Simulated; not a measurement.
Start from this file.

```xyz
8
Lattice="6.4100 0.0000 0.0000 0.0000 6.4100 0.0000 0.0000 0.0000 6.4100" Properties=species:S:1:pos:R:3 pbc="T T T"
Cd    0.0000    0.0000    0.0000
Te    1.6025    1.6025    1.6025
Cd    0.0000    3.2050    3.2050
Te    1.6025    4.8075    4.8075
Cd    3.2050    0.0000    3.2050
Te    4.8075    1.6025    4.8075
Cd    3.2050    3.2050    0.0000
Te    4.8075    4.8075    1.6025
```

**What does this file describe?**

The stoichiometry is CdTe. The symmetry is that of F-43m (No. 216), on a face-centred cubic lattice. In terms of structure types, this is zinc blende (sphalerite type). The cell comprises 4 formula units: 4 Cd, 4 Te. Each Cd atom is coordinated by four Te in a tetrahedral arrangement at 2.78 Å. Te bonds to four Cd in a tetrahedral arrangement at 2.78 Å. The bonds build a three-dimensional framework.

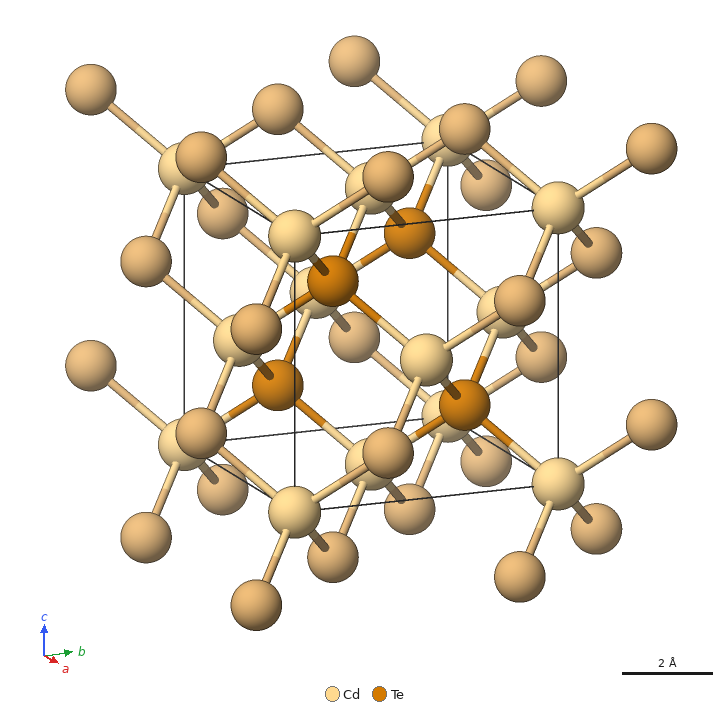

Shown here is a ball-and-stick view of the crystal, taken slightly off an axis. Lines trace the edges of the conventional unit cell. Atoms just outside the outline that bond to atoms inside are added, in fainter colours.

Its origin is a structure as deposited in the Crystallography Open Database. Earlier steps of the study, as a rule a relaxation of our own, may have changed the cell and positions, so they can lie some per cent off the listed ones. The program was used for an electronic-structure calculation on it.

A run of the PBEsol single point behind this (2 atoms in its input) took 1.1 s of wall time on 2 threads of Arm Neoverse V2, with a peak memory of 0.32 GiB. Command: `dft run input.yaml --threads 2 --pin off --max-ram 5120MiB --backend cpu --events-out ev --progress --plain --runs-dir out`. The host was shared, and the program was a development build.
